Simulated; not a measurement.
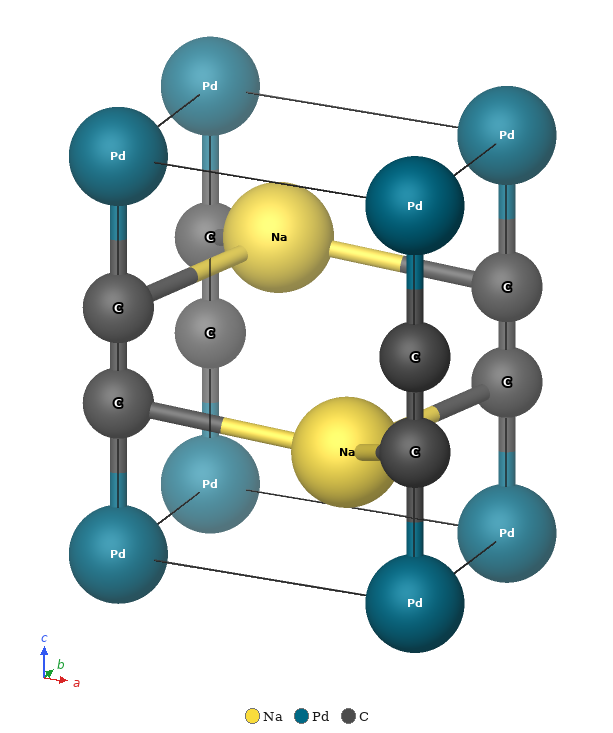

The figure gives a ball-and-stick picture of the atoms, viewed slightly off an axis. The conventional unit cell is outlined; an atom on or near a face, edge or corner is repeated at each equivalent position.

Cell parameters: a = 4.76 Å, b = 4.76 Å, c = 4.74 Å, α = 90.00°, β = 90.00°, γ = 120.00°.

Counted as bonded: C–C up to 1.76 Å, C–Na up to 3.15 Å, C–Pd up to 2.27 Å (cut-off distances).

> What is the chemical formula?

Na₂PdC₂. The cell holds 2 Na, 1 Pd, 2 C, counting shared atoms by their share.

> Determine the space group.

P-3m1 (No. 164), with Na on 2d, Pd on 1a and C on 2c.

Origin of the cell: a structure listed in the Materials Project. The cell was then strained or its atoms displaced on purpose. It went into a calculation with the program.

At this level of theory the cell isn't at rest (compressed, at 19 GPa and force components up to 10.0 eV/Å), so its distances can differ from those at equilibrium, the more so the softer the solid.

Timing: the PBE single point behind this (5 atoms in its input) needed 6.6 s of wall time on one thread (processor not recorded). The program was a development build.
